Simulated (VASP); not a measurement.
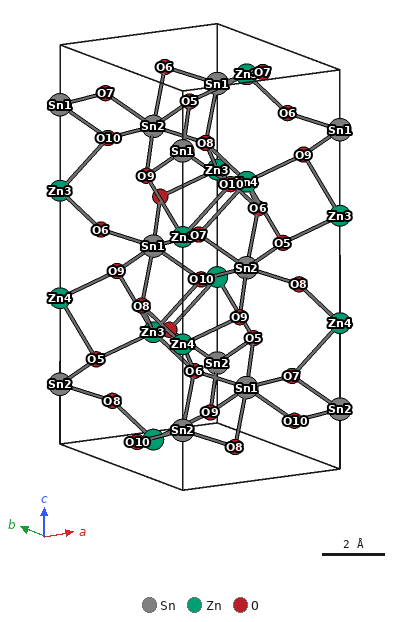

Fig. 1: The structure (ball-and-stick view of the cell 3 times as large as that of the calculation, set on its symmetry axes, seen at an oblique angle; atoms are numbered from 1 in the order of the input).

Dielectric calculation of ZnSnO₃ (part 1 of 2)

The run: dielectric calculation of ZnSnO₃ (R-3, 10 atoms in the cell). Method and program: Kohn-Sham DFT of a periodic cell, PBE, VASP PAW PBE potentials, recommended (VASP 6.6.1).

The structure derives from a Materials Project entry. The run did not end well. It belongs to a series of runs on one base structure; here: grid = ENCUT=350 k=7x7x7 EDIFF=1e-08 PREC=Accurate LREAL=False SIGMA=0.01.

**OSZICAR**
```
N       E                     dE             d eps       ncg     rms          rms(c)
DAV:   1     0.102177522873E+04    0.10218E+04   -0.33637E+04  6548   0.206E+03
DAV:   2     0.119849694803E+03   -0.90193E+03   -0.87020E+03  6728   0.570E+02
DAV:   3    -0.513976128249E+02   -0.17125E+03   -0.16825E+03  6592   0.228E+02
DAV:   4    -0.629090072152E+02   -0.11511E+02   -0.11348E+02  7676   0.644E+01
DAV:   5    -0.632419755227E+02   -0.33297E+00   -0.33171E+00  7308   0.111E+01    0.187E+01
DAV:   6    -0.543562330803E+02    0.88857E+01   -0.26720E+01 11136   0.902E+01    0.874E+00
DAV:   7    -0.550474263876E+02   -0.69119E+00   -0.93463E+00  6720   0.147E+01    0.617E+00
DAV:   8    -0.550812749266E+02   -0.33849E-01   -0.24505E+00  9640   0.154E+01    0.264E+00
DAV:   9    -0.548875322981E+02    0.19374E+00   -0.83315E-01 10464   0.141E+01    0.303E-01
DAV:  10    -0.548986533383E+02   -0.11121E-01   -0.11559E-01  6688   0.190E+00    0.215E-01
[... 95 further cycles ...]
RMM:   1    -0.683802302465E+00   -0.68380E+00    0.80277E-01 24064   0.892E+00
RMM:   2    -0.132328276908E+01   -0.63948E+00   -0.27850E-01 34001   0.222E+00    0.184E+00
RMM:   3    -0.131948014454E+01    0.38026E-02   -0.62715E-02 35894   0.101E+00    0.108E+00
RMM:   4    -0.133842004367E+01   -0.18940E-01   -0.10845E-02 34500   0.506E-01    0.540E-01
RMM:   5    -0.137731879761E+01   -0.38899E-01   -0.45954E-03 35448   0.370E-01    0.702E-02
RMM:   6    -0.137936103999E+01   -0.20422E-02   -0.75722E-04 35424   0.109E-01    0.454E-02
RMM:   7    -0.138066366303E+01   -0.13026E-02   -0.13858E-04 34497   0.485E-02    0.522E-03
RMM:   8    -0.138075148285E+01   -0.87820E-04    0.18647E-06 34826   0.116E-02    0.158E-03
RMM:   9    -0.138084962653E+01   -0.98144E-04    0.65594E-06 36709   0.395E-03    0.447E-04
RMM:  10    -0.138086167751E+01   -0.12051E-04    0.15876E-05 38135   0.139E-03    0.246E-04
```

**Parts of OUTCAR**
```
EDIFF = 1E-8
   ENCUT = 350
   GGA = PE
   ISIF = 2
   ISMEAR = 0
   LASPH = True
   LEPSILON = True
   LREAL = False
   NELM = 100
   PREC = Accurate

 Found     60 irreducible k-points:

 Following reciprocal coordinates:
            Coordinates               Weight
  0.000000  0.000000  0.000000      1.000000
  0.142857  0.000000  0.000000      6.000000
  0.285714  0.000000  0.000000      6.000000
  0.428571  0.000000  0.000000      6.000000
  0.142857  0.142857  0.000000      6.000000
  0.285714  0.142857  0.000000      6.000000
   k-points           NKPTS =     60   k-points in BZ     NKDIM =     60   number of bands    NBANDS=     52
   number of dos      NEDOS =    301   number of ions     NIONS =     10
   total plane-waves  NPLWV =  46656
   dimension x,y,z NGX =    36 NGY =   36 NGZ =   36
   dimension x,y,z NGXF=    72 NGYF=   72 NGZF=   72
   ions per type =               2   2   6
   NGX,Y,Z   is equivalent  to a cutoff of  10.52, 10.52, 10.52 a.u.
   NGXF,Y,Z  is equivalent  to a cutoff of  21.05, 21.05, 21.05 a.u.
 SYSTEM =  unknown system
   PREC   = accura    normal or accurate (medium, high low for compatibility)
   ISTART =      0    job   : 0-new  1-cont  2-samecut
   ICHARG =      2    charge: 1-file 2-atom 10-const
   ISPIN  =      1    spin polarized calculation?
   LNONCOLLINEAR =      F non collinear calculations
   LSORBIT =      F    spin-orbit coupling
   LASPH  =      T    aspherical Exc in radial PAW
   ENCUT  =  350.0 eV  25.72 Ry    5.07 a.u.   8.68  8.68  8.68*2*pi/ulx,y,z
   NELM   =    100;   NELMIN=  2; NELMDL= -5     # of ELM steps
   EDIFF  = 0.1E-07   stopping-criterion for ELM
   LREAL  =      F    real-space projection
   EDIFFG = 0.1E-06   stopping-criterion for IOM
   NSW    =      0    number of steps for IOM
   IBRION =     -1    ionic relax: 0-MD 1-quasi-New 2-CG
   NFREE  =      0    steps in history (QN), initial steepest desc. (CG)
   ISIF   =      2    stress and relaxation
   ISYM   =      2    0-nonsym 1-usesym 2-fastsym
   POTIM  = 0.5000    time-step for ionic-motion
   TEBEG  =    0.0;   TEEND  =   0.0 temperature during run
   PSTRESS=    0.0 pullay stress
   NELECT =      88.0000    total number of electrons
   NUPDOWN=      -1.0000    fix difference up-down
   EMIN   =  10.00;   EMAX   =-10.00  energy-range for DOS
   EFERMI =   0.00;   METHOD = LEGACY
   ISMEAR =     0;   SIGMA  =   0.01  broadening in eV -4-tet -1-fermi 0-gaus
   EFERMI_NEDOS =   21; number of points for ismear=-14 and -15
   IALGO  =     38    algorithm
   IMIX   =      4    mixing-type and parameters
     AMIX     =   0.40;   BMIX     =  1.00
     AMIX_MAG =   1.60;   BMIX_MAG =  1.00
  volume/ion in A,a.u.               =      11.94        80.57
  Fermi-wavevector in a.u.,A,eV,Ry     =   1.478785  2.794498 29.753290  2.186805
  Thomas-Fermi vector in A             =   2.593023
   LORBIT       =      0    0 simple, 1 ext, 2 COOP (PROOUT), +10 PAW based schemes
   GGA     = PE    functional components
   LHFCALC =     F    Hartree Fock is set to
   AEXX    =    0.0000 exact exchange contribution
   IVDW    =     0    specifies the selected vdW correction
   LEPSILON=     T    determine dielectric tensor
   LRPA    =     F    only Hartree local field effects (RPA)
 non-spin polarized calculation
 Gauss-broadening in eV      SIGMA  =   0.01
  energy-cutoff  :      350.00
  volume of cell :      119.40
 maximum number of plane-waves:      1788
   NGX = 17   NGY = 17   NGZ = 17

--------------------------------------- Ionic step        1  -------------------------------------------

 number of electron      88.0000023 magnetization

 E-fermi :   3.8607     XC(G=0): -11.1994     alpha+bet :-11.7136

 val. band max:        3.7621777842   @ k =  -0.2857  -0.0000  -0.1429
 cond. band min:       5.0320444769   @ k =   0.0000   0.0000   0.0000
 fundamental gap:      1.2698666928
 Fermi energy:         3.8607122141

 k-point     1 :       0.0000    0.0000    0.0000
  band No.  band energies     occupation
      1     -16.5620      2.00000
      2     -16.5620      2.00000
      3     -16.3222      2.00000
      4     -16.3222      2.00000
      5     -16.0545      2.00000
      6     -15.9822      2.00000
      7     -15.9511      2.00000
      8     -15.9511      2.00000
      9     -15.9227      2.00000
     10     -15.9227      2.00000
     11     -14.4410      2.00000
     12     -12.7790      2.00000
     13     -12.5170      2.00000
     14     -12.5170      2.00000
     15     -11.8188      2.00000
     16     -11.8188      2.00000
     17      -2.8857      2.00000
     18      -2.7575      2.00000
     19      -1.1592      2.00000
     20      -1.1592      2.00000
     21      -0.7738      2.00000
     22      -0.7738      2.00000
     23      -0.7170      2.00000
     24      -0.4464      2.00000
     25      -0.4464      2.00000
     26      -0.2844      2.00000
     27      -0.2844      2.00000
     28      -0.1116      2.00000
     29       0.0846      2.00000
     30       0.0846      2.00000
     31       0.4451      2.00000
     32       0.7256      2.00000
     33       1.1314      2.00000
     34       1.1453      2.00000
     35       1.1453      2.00000
     36       2.8769      2.00000
     37       2.8769      2.00000
     38       3.0878      2.00000
     39       3.0878      2.00000
     40       3.2988      2.00000
     41       3.3777      2.00000
     42       3.3777      2.00000
     43       3.6883      2.00000
     44       3.6883      2.00000
     45       5.0320      0.00000
     46       9.0703      0.00000
     47       9.8088      0.00000
     48      11.2078      0.00000
     49      12.5642      0.00000
     50      12.6365      0.00000
     51      12.6365      0.00000
     52      13.3250      0.00000

 k-point     2 :       0.1429    0.0000    0.0000
  band No.  band energies     occupation
      1     -16.5961      2.00000
      2     -16.5736      2.00000
      3     -16.3088      2.00000
      4     -16.2836      2.00000
      5     -16.0537      2.00000
      6     -15.9936      2.00000
      7     -15.9635      2.00000
      8     -15.9508      2.00000
      9     -15.9128      2.00000
     10     -15.9095      2.00000
     11     -14.3662      2.00000
     12     -12.8020      2.00000
     13     -12.6359      2.00000
     14     -12.5094      2.00000
     15     -11.8284      2.00000
     16     -11.7970      2.00000
     17      -2.8810      2.00000
     18      -2.7018      2.00000
     19      -1.2899      2.00000
     20      -1.0872      2.00000
     21      -0.9643      2.00000
     22      -0.7339      2.00000
     23      -0.5829      2.00000
     24      -0.4498      2.00000
     25      -0.4391      2.00000
     26      -0.2694      2.00000
     27      -0.2280      2.00000
     28      -0.1122      2.00000
     29       0.0057      2.00000
     30       0.1675      2.00000
     31       0.4314      2.00000
     32       0.8881      2.00000
     33       1.1135      2.00000
     34       1.2651      2.00000
     35       1.5761      2.00000
     36       2.3255      2.00000
     37       2.6681      2.00000
     38       2.9715      2.00000
     39       3.0706      2.00000
     40       3.2185      2.00000
     41       3.2510      2.00000
     42       3.3456      2.00000
     43       3.6218      2.00000
     44       3.7134      2.00000
     45       5.7093      0.00000
     46       9.0966      0.00000
     47       9.9536      0.00000
     48      10.9849      0.00000
     49      11.7515      0.00000
     50      12.5203      0.00000
     51      12.9436      0.00000
     52      13.3080      0.00000

 k-point     3 :       0.2857    0.0000    0.0000
  band No.  band energies     occupation
      1     -16.6517      2.00000
      2     -16.5944      2.00000
      3     -16.2842      2.00000
      4     -16.2182      2.00000
      5     -16.0528      2.00000
      6     -16.0161      2.00000
      7     -15.9788      2.00000
      8     -15.9397      2.00000
      9     -15.9021      2.00000
     10     -15.8929      2.00000
     11     -14.1487      2.00000
     12     -12.9808      2.00000
     13     -12.8173      2.00000
     14     -12.4818      2.00000
     15     -11.8502      2.00000
     16     -11.7665      2.00000
     17      -2.8516      2.00000
     18      -2.5390      2.00000
     19      -1.5637      2.00000
     20      -1.1018      2.00000
     21      -0.9068      2.00000
     22      -0.6964      2.00000
     23      -0.6602      2.00000
     24      -0.3989      2.00000
     25      -0.3589      2.00000
     26      -0.2166      2.00000
     27      -0.1922      2.00000
     28      -0.0591      2.00000
     29      -0.0190      2.00000
     30       0.3548      2.00000
     31       0.5048      2.00000
     32       0.9721      2.00000
     33       1.2857      2.00000
     34       1.5738      2.00000
     35       1.6550      2.00000
     36       2.1778      2.00000
     37       2.3066      2.00000
     38       2.6309      2.00000
     39       2.9193      2.00000
     40       2.9535      2.00000
     41       3.2019      2.00000
     42       3.2429      2.00000
     43       3.5220      2.00000
     44       3.7399      2.00000
     45       6.8723      0.00000
     46       8.9812      0.00000
     47      10.1381      0.00000
     48      10.4253      0.00000
     49      11.3461      0.00000
     50      12.1770      0.00000
     51      12.9667      0.00000
     52      13.7865      0.00000
```

Timing: the VASP run behind this (10 atoms in its input) was stopped at its time limit after 18 min of wall time on one MPI rank of Intel Xeon 6975P-C (Granite Rapids). The command was `mpirun -np 1 vasp_std > vasp.out`. The host was shared with other jobs.
